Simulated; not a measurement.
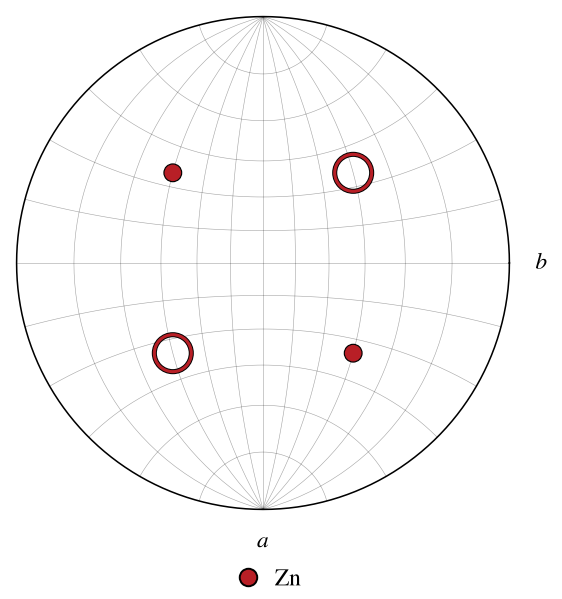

For ZnO, the input geometry of an electronic-structure calculation (not necessarily at equilibrium): directions from one oxygen atom at (1/4, 1/4, 3/4) to its bonded neighbours, in stereographic projection down c (filled: above the plane of the page or in it, open: below). All values are computed from the atomic coordinates in the standard setting (tolerance 0.002 Å).

Neighbours are counted up to 2.29 Å for Zn.

```
CELL_PARAMETERS angstrom
4.61799 0.00000 0.00000
0.00000 4.61799 0.00000
0.00000 0.00000 4.61799
ATOMIC_POSITIONS crystal
Zn 0.00000 0.00000 0.00000
O 0.25000 0.25000 0.75000
Zn 0.00000 0.50000 0.50000
O 0.25000 0.75000 0.25000
Zn 0.50000 0.00000 0.50000
O 0.75000 0.25000 0.25000
Zn 0.50000 0.50000 0.00000
O 0.75000 0.75000 0.75000
```

> How many neighbours are there, and at what angles?

4: 4 Zn at 2.00 Å. Angles between bonds: 109° (6×).

> What is the site's symmetry in the crystal?

Point group -43m (Td), order 24: three −4 axes, four threefold axes, six mirror planes. In F-43m (No. 216) this is Wyckoff position 4d.

The PBE single point behind this (32 atoms in its input) took 7 s of wall time on 4 threads of Arm Neoverse V1, with a peak memory of 1.2 GiB. The host was shared, so the time is rough. The program was a development build.
